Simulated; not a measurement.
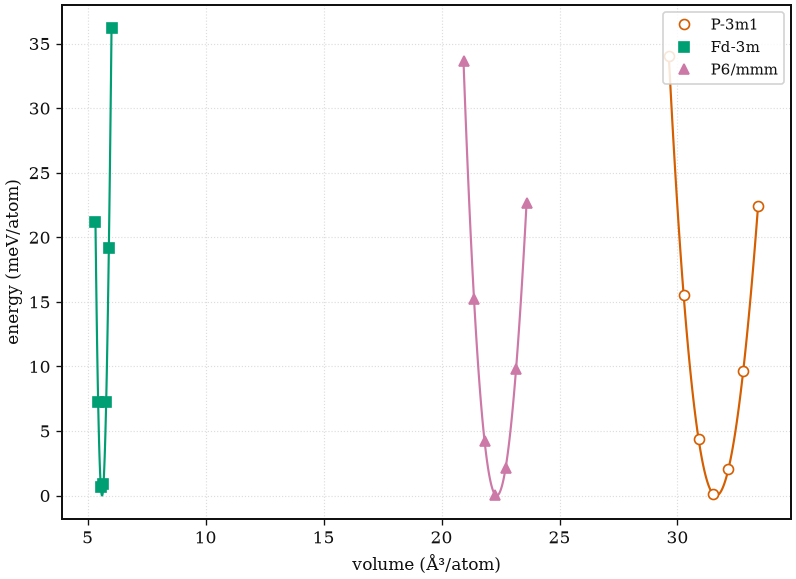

Energy against volume, with one curve for each structure, for C. Each energy curve has its own zero, so the curves don't rank the structures.

Settings that differ: P-3m1: k mesh 12×12×2; Fd-3m: k mesh 13×13×13; P6/mmm: k mesh 12×12×3.

The fitted equilibrium volumes, smallest first, are Fd-3m 5.611, P6/mmm 22.338, P-3m1 31.635 Å³/atom. The fitted bulk moduli, smallest first, are P-3m1 78.0, P6/mmm 110.2, Fd-3m 450.3 GPa.

Computed with an electronic-structure code: all-electron LAPW DFT, no spin polarisation; energies at scaled volumes of the given cell, shape and fractions fixed, counted from the fit's minimum, third-order Birch-Murnaghan fit. Level: PBEsol.

- occupations: Fermi–Dirac
- smearing width: 0.05 eV
- potentials: all electron LAPW, scalar relativistic

Limits of the calculation: the atomic fractions, and in a volume scan the shape, are frozen while scaling, which makes layered, chain and framework solids too stiff.

Timing: 3 timed runs behind this (PBEsol equation of state; inputs of 2 to 4 atoms) took 37 s to 2.4 min of wall time each, on 1 to 2 threads of various AMD EPYC, Arm Neoverse and Intel Xeon processors. The hosts were shared with other jobs. The program was a development build.
